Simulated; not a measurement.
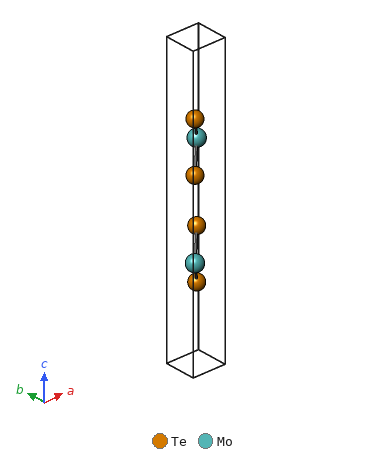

A ball-and-stick rendering, viewed slightly off an axis. Atoms at the boundary of the simulation cell (the box) are drawn once for each face, edge or corner they touch.

The formula is Te$_{2}$Mo. Cell content: 4 Te, 2 Mo, that is 2 formula units. The coordination shell of Te holds three Mo in a trigonal pyramidal arrangement. Each Mo atom is coordinated by six Te in a trigonal prismatic arrangement. The contacts within bonding distance build Te2Mo layers parallel to (001).

Starting structure: a structure as deposited in the Crystallography Open Database. The crystal was then opened or pressed together across a cut. A calculation with the program used it as input.

Timing: the r2SCAN single point behind this took 39 s of wall time on 2 threads of Intel Xeon at 2.5 GHz (Skylake/Cascade Lake). Shared host; development build.
